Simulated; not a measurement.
## Single-point calculation, with input and output: Cu$_{2}$O

Cu$_{2}$O (Pn-3m, 6 atoms in the cell), computed with DFT PBEsol, scalar-relativistic, plane waves, PAW, no spin polarisation.

The structure derives from a Materials Project entry. Figures and captions count atoms from 1; the log counts them from 0 in places.

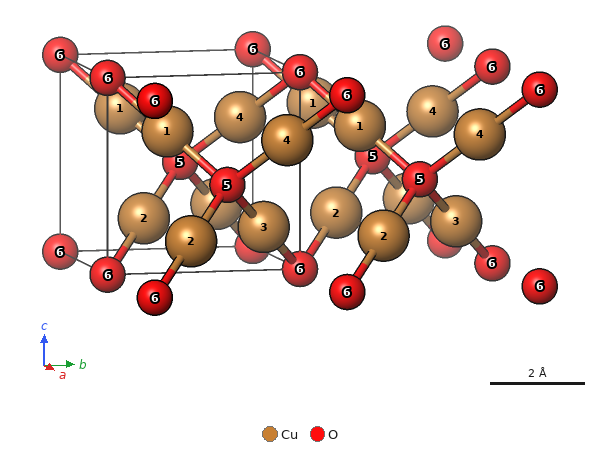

Fig. 1: The input geometry (ball-and-stick view of the cell of the calculation, repeated 2 × 2 × 1, seen slightly off an axis; atoms are numbered from 1 in the order of the input). Near neighbours in the crystal (not all of them lie inside the picture): Cu has 2 O at 1.84 Å; O has 4 Cu at 1.84 Å.

### Input
```yaml
crystal:
  lattice:
    - [4.24669932, 0.0, 0.0]
    - [0.0, 4.24669932, 0.0]
    - [0.0, 0.0, 4.24669932]
  atoms:
    - { symbol: Cu, position: [0.25, 0.25, 0.75] }
    - { symbol: Cu, position: [0.75, 0.25, 0.25] }
    - { symbol: Cu, position: [0.25, 0.75, 0.25] }
    - { symbol: Cu, position: [0.75, 0.75, 0.75] }
    - { symbol: O, position: [0.5, 0.5, 0.5] }
    - { symbol: O, position: [0.0, 0.0, 0.0] }
basis:
  ecutwfc: 420
kpoints:
  mp_grid: { grid: [4, 4, 4] }
hamiltonian:
  xc: pbesol
scf:
  occupations: { method: gaussian, width: 0.1 }
output:
  forces: true
  stress: true
  eigenvalues: true
```

Machine: 4 threads of Arm Neoverse V2, 112 GiB of memory available, shared host.

Launch command:
```bash
dft run input.yaml --threads 4 --pin off --max-ram 8192MiB --backend cpu --events-out ev --progress --plain --runs-dir out
```

### Output
```
Engine: dft, aarch64-unknown-linux-gnu
Pseudopotentials: kind: paw
Pseudopotential: Cu, paw, valence charge 19, recommended cutoff 420 eV (normal), Cu.paw
Pseudopotential: O, paw, valence charge 6, recommended cutoff 420 eV (normal), O.paw
Functional definition: PBEsol
  exchange = pbesol_x
  correlation = pbesol_c
Crystal: 6 atoms, lattice volume = 76.587 Å³
Basis set: ecut = 420 eV, 1503 PW (Γ), exchange–correlation on 60×60×60 points (8 copies of the dense FFT grid, shifted against one another)
Bands: 53, of which v1, the nominal top of the filled ones, is band 44 counted from 1 (43 counted from 0)
Symmetry: 48 space group operations
Space group: Pn-3m (ITA 224), of the structure as read, at distance tolerance 4.2e-5 Å
k-points: 10 of 64
Non-local potential: Cu, projectors of the file, l = 0: 3, l = 1: 2, l = 2: 3, l = 3: 1
Non-local potential: O, projectors of the file, l = 0: 2, l = 1: 2, l = 2: 1
PAW form: soft (Blöchl's): semilocal exchange-correlation on the pseudo side does not see the compensation charge
PAW frozen core: Cu, regenerated for the run's functional, and the local potential with it (the file was generated under x = pbe(κ = 0.804, μ = 0.2195149727645171), c = pbe(β = 0.06672455060314922))
PAW frozen core: O, regenerated for the run's functional, and the local potential with it (the file was generated under x = pbe(κ = 0.804, μ = 0.2195149727645171), c = pbe(β = 0.06672455060314922))
PAW one-centre angular grid: Cu, 590 points (default); XC on 64 Gauss nodes
PAW one-centre angular grid: O, 110 points (default); XC on 64 Gauss nodes
Initial density: superposition of atomic densities (neutral atoms: chi_scale 0, normalization atom), corrected by the library's trained network
Initial wavefunctions: pseudopotential atomic-orbital guess
Functional: x = pbesol(κ = 0.804, μ = 0.12345679012345678), c = pbesol(β = 0.046)
SCF iter   1: F=—  HF=-27473.967909 eV  |F-HF|=—  |Δ(HF+E_count)|=         —  Δρ=1.93e-2  dr2=1.87e-1  ethr=1.77e-3  ⟨swp⟩=6.5  Hψ=1960  notcnv=0  defer=4
preconditioner: auto → Resta (q_TF=auto, 2.792 Å⁻¹)  ε∞=11.2  [insulator: Δε(μ)=0.514 eV  Ē_g=9.957 eV  σ=0.100 eV  W_gap=1.00  n_scr=26 (ndim 8)  ℏωp=31.8 eV  f_vac=0.020  D(μ)=0.00/eV (n_scr^D=0)  ε∞_Penn≈11.2]
SCF iter   2: F=—  HF=-27473.936437 eV  |F-HF|=—  |Δ(HF+E_count)|=   3.15e-2  Δρ=9.26e-3  dr2=3.42e-2  ethr=2.12e-4  ⟨swp⟩=2.3  Hψ=939  notcnv=0  defer=30
SCF iter   3: F=—  HF=-27473.923732 eV  |F-HF|=—  |Δ(HF+E_count)|=   1.27e-2  Δρ=3.87e-3  dr2=7.62e-3  ethr=3.89e-5  ⟨swp⟩=2.2  Hψ=895  notcnv=0  defer=20
automatic band count: iteration 3 solves 52 bands in place of 53: the levels show a gap, and the empty bands left out lie too high to hold charge; the band table lists the bands solved (type scf.n_extra_bands for more)
SCF iter   4: F=—  HF=-27473.922522 eV  |F-HF|=—  |Δ(HF+E_count)|=   1.21e-3  Δρ=1.34e-3  dr2=1.16e-3  ethr=8.66e-6  ⟨swp⟩=1.9  Hψ=607  notcnv=0  defer=20
SCF iter   5: F=—  HF=-27473.922358 eV  |F-HF|=—  |Δ(HF+E_count)|=   1.64e-4  Δρ=3.49e-4  dr2=5.74e-5  ethr=1.32e-6  ⟨swp⟩=2.2  Hψ=666  notcnv=0  defer=20
SCF iter   6: F=—  HF=-27473.922268 eV  |F-HF|=—  |Δ(HF+E_count)|=   8.94e-5  Δρ=7.35e-5  dr2=3.64e-6  ethr=6.53e-8  ⟨swp⟩=2.1  Hψ=749  notcnv=0  defer=20
SCF iter   7: F=—  HF=-27473.922268 eV  |F-HF|=—  |Δ(HF+E_count)|=   1.47e-7  Δρ=3.45e-5  dr2=7.84e-7  ethr=4.14e-9  ⟨swp⟩=2.1  Hψ=781  notcnv=0  defer=20
SCF iter   8: F=-27473.922268 eV  HF=-27473.922268 eV  |F-HF|=2.88e-9  |Δ(HF+E_count)|=   1.50e-8  Δρ=4.24e-6  dr2=1.37e-8  ethr=1.14e-10  ⟨swp⟩=6.5  Hψ=2132  notcnv=0
SCF 1 converged in 8 iterations: F = -27473.922268 eV  dr2 = 1.37e-8
  greatest PAW one-centre occupation: 1.000 electrons in one spin orbital (limit 2), on the Cu atom at site 1 (counted from 0), in its partial waves of l = 0
```

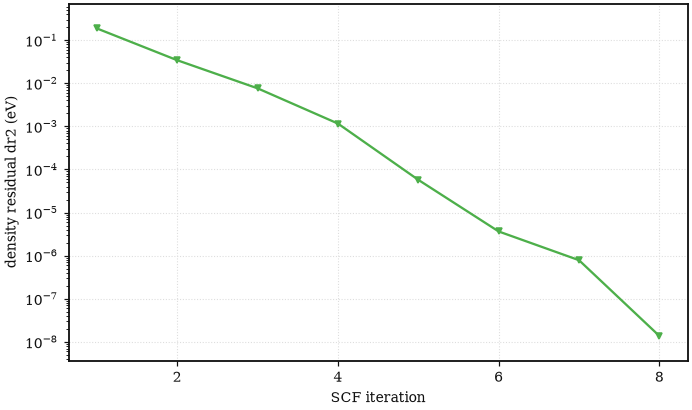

Fig. 2: Convergence of the self-consistent field: density residual dr2 against the SCF iteration. The residual falls at every step.

```
SCF converged after 8 iterations
Free energy (F): -27473.922268 eV
Harris-Foulkes:  -27473.922268 eV  (|F-HF|=2.88e-9)
Internal energy: -27473.922265 eV  (E = F + TS)
E sigma→0 (E₀):  -27473.922266 eV
Entropy (-TS):   -0.000004 eV (-0.001 meV/atom)
Fermi energy:    11.268804 eV
--- Per-component energies (eV) ---
  E_band       = -1827.820597
  E_kinetic    = 1543.909758
  E_local      = -19668.334630  (includes V_loc(G=0)·N_el)
  E_nonlocal   = 1684.024716
  E_hartree    = 8572.161238
  E_xc         = -494.065106
  E_vxc        = -638.354563  (∫ρ·V_xc dr)
  E_paw        = -6823.892490  (= ΣΔE_a)
  E_vpaw       = -1893.409105  (= ΣTr[D̂ρ^β])
  E_aug_tail   = 0.005877  (compensation charges beyond the density's cutoff)
  E_ewald      = -12288.627013
  E_core_change = 0.895385  (= ΣΔE_core)
  E_smearing   = -0.000004  (= −TS)
  E_closure    = 0.000000  (closes the sum)
  Σ components = -27473.922268   (vs F -27473.922268, Δ=0.00e0)
--- Forces (eV/Å), atoms counted from 1 ---
  atom   1  Cu     0.00000000    -0.00000000     0.00000000
  atom   2  Cu     0.00000000    -0.00000000     0.00000000
  atom   3  Cu     0.00000000    -0.00000000     0.00000000
  atom   4  Cu     0.00000000    -0.00000000    -0.00000000
  atom   5  O      0.00000000    -0.00000000     0.00000000
  atom   6  O      0.00000000     0.00000000     0.00000000
  max |Σ_I F_I| component: 4.63e-18 eV/Å
--- Stress (GPa, compression-positive) ---
       -2.001474      -0.000000       0.000000
        0.000000      -2.001474       0.000000
        0.000000       0.000000      -2.001474
  P = ⅓ Tr σ = -2.0015 GPa (-20.015 kbar)
--- Band table (eV; the first three rows and the last of 10) ---
  k-point 0: bands = ["-100.7854", "-100.7839", "-100.7839", "-100.7839", "-58.5015", "-58.4863", "-58.4863", "-58.4863", "-58.2557", "-58.2557", "-58.2476", "-58.2476", "-58.2476", "-58.2440", "-58.2440", "-58.2440", "-9.2219", "-8.4328", "3.5704", "3.5704", "3.5704", "5.9958", "6.0671", "6.0671", "6.0671", "7.9181", "7.9181", "8.0380", "8.0380", "8.0380", "8.9604", "8.9604", "9.0697", "9.0697", "9.0697", "9.2214", "9.2214", "9.2214", "9.4259", "9.4259", "9.4259", "10.9990", "10.9990", "10.9990", "11.5188", "12.1056", "12.1056", "18.9174", "18.9174", "18.9174", "20.2492", "20.2492"]
  k-point 1: bands = ["-100.7852", "-100.7841", "-100.7838", "-100.7838", "-58.4993", "-58.4885", "-58.4863", "-58.4863", "-58.2545", "-58.2540", "-58.2487", "-58.2472", "-58.2472", "-58.2457", "-58.2443", "-58.2443", "-9.1053", "-8.5467", "3.7331", "3.7992", "3.7992", "5.1274", "5.5443", "5.5443", "6.6843", "8.0156", "8.0306", "8.2257", "8.4100", "8.4100", "8.9304", "8.9318", "8.9476", "9.0044", "9.1014", "9.1014", "9.2330", "9.3369", "9.3369", "9.4296", "9.4296", "9.5872", "10.8450", "10.8450", "12.0461", "13.0446", "13.5448", "17.9242", "18.3216", "18.6507", "18.6507", "19.2235"]
  k-point 2: bands = ["-100.7847", "-100.7847", "-100.7839", "-100.7839", "-58.4939", "-58.4939", "-58.4863", "-58.4863", "-58.2516", "-58.2516", "-58.2499", "-58.2499", "-58.2467", "-58.2467", "-58.2449", "-58.2449", "-8.8247", "-8.8247", "4.1978", "4.1978", "4.2565", "4.2565", "4.9352", "4.9352", "7.4833", "7.4833", "8.3821", "8.3821", "8.5905", "8.5905", "8.7924", "8.7924", "8.9317", "8.9317", "8.9324", "8.9324", "9.1123", "9.1123", "9.3043", "9.3043", "9.7893", "9.7893", "10.5901", "10.5901", "13.2415", "13.2415", "15.1485", "15.1485", "18.3896", "18.3896", "18.5819", "18.5819"]
  k-point 9: bands = ["-100.7844", "-100.7842", "-100.7842", "-100.7842", "-58.5021", "-58.4862", "-58.4862", "-58.4862", "-58.2549", "-58.2549", "-58.2549", "-58.2444", "-58.2444", "-58.2442", "-58.2442", "-58.2442", "-9.0314", "-8.5155", "3.6720", "3.6720", "3.6720", "5.1533", "5.1533", "5.1533", "7.6931", "7.6931", "7.6931", "8.4300", "8.4300", "8.6765", "8.6765", "8.6765", "9.0210", "9.0210", "9.0210", "9.2337", "9.2337", "9.2337", "9.3707", "9.3707", "9.9834", "10.4231", "10.4231", "10.4231", "13.3470", "13.3470", "13.3470", "15.8696", "15.8696", "15.8696", "17.9552", "18.7147"]
```

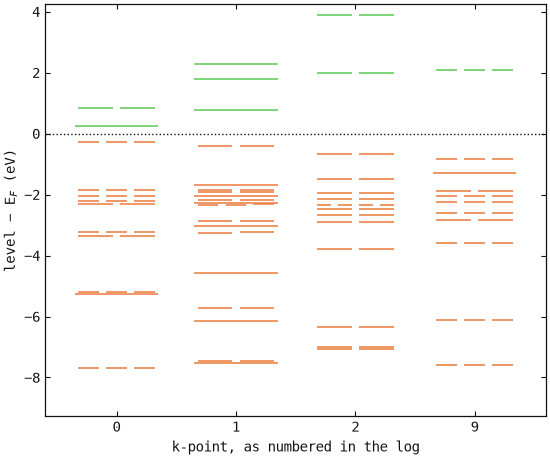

Fig. 3: Kohn–Sham levels near the Fermi level (dotted) at the few k-points that the log prints; levels within 0.02 eV of each other stand side by side. Among these points the highest filled and lowest empty levels are 0.52 eV apart, which is the gap on the mesh.

### Key numbers

```json
{"quantity": "outcome", "value": "converged"}
{"quantity": "space group (tolerance 0.01 Å)", "value": "Pn-3m (224)"}
{"quantity": "electrons treated", "value": "88"}
{"quantity": "free energy", "value": "−27473.9223 eV"}
{"quantity": "Fermi energy", "value": "11.269 eV"}
{"quantity": "gap on the k-point mesh", "value": "0.52 eV"}
{"quantity": "pressure", "value": "−2.00 GPa"}
{"quantity": "largest force (length of the vector)", "value": "under 0.001 eV/Å"}
{"quantity": "wall time", "value": "0.83 s (CPU time 2.7 s)"}
{"quantity": "peak memory", "value": "0.38 GiB"}
```
